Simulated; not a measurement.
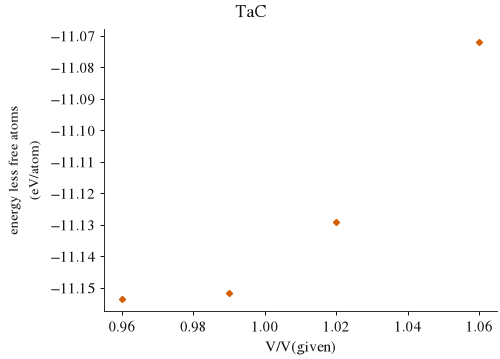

The figure shows the energy less free atoms against V/V(given) for TaC, space group Fm-3m (No. 225).

Starting cell:
```cif
data_structure
_symmetry_space_group_name_H-M 'P 1'
_symmetry_Int_Tables_number 1
_cell_length_a 3.1495
_cell_length_b 3.1495
_cell_length_c 3.1495
_cell_angle_alpha 60.000
_cell_angle_beta 60.000
_cell_angle_gamma 60.000
_cell_volume 22.09
loop_
_atom_site_label
_atom_site_type_symbol
_atom_site_fract_x
_atom_site_fract_y
_atom_site_fract_z
_atom_site_occupancy
Ta1 Ta 0.00000 0.00000 0.00000 1
C1 C 0.50000 0.50000 0.50000 1
```

Method: periodic Kohn-Sham DFT of a crystal at fixed atoms, scaled to the stated factor times the given cell; pressure positive in compression, energy less spherical unpolarised free atoms. Level: LDA.

- method: all-electron LAPW
- relativity: scalar
- k mesh: 16×16×16
- occupations: Fermi–Dirac
- smearing width: 0.05 eV
- basis error target: 1 (meV/atom)
- nucleus: Gaussian

V(given) is 11.04 Å³/atom.

From this curve and the settings, what does the calculation give for the pressure at the same points?

The pressure falls from 4.7 GPa at V/V(given) 0.96 to −25.6 GPa at 1.06, and changes sign near 0.97.

```csv
V/V(given),pressure (GPa)
0.96,4.7
0.99,-6.2
1.02,-15.4
1.06,-25.6
```

Limits of the calculation: no spin-orbit coupling on heavy atoms.

Run times: 4 timed runs behind this (inputs of 2 atoms) took 41 s of wall time each, on one thread of Arm Neoverse V2. Launch command: `dft run input.yaml --threads 1 --pin off --max-ram 3072MiB --backend cpu --events-out ev --progress --plain --runs-dir out`. The hosts were shared, so the times are rough. The program was a development build.
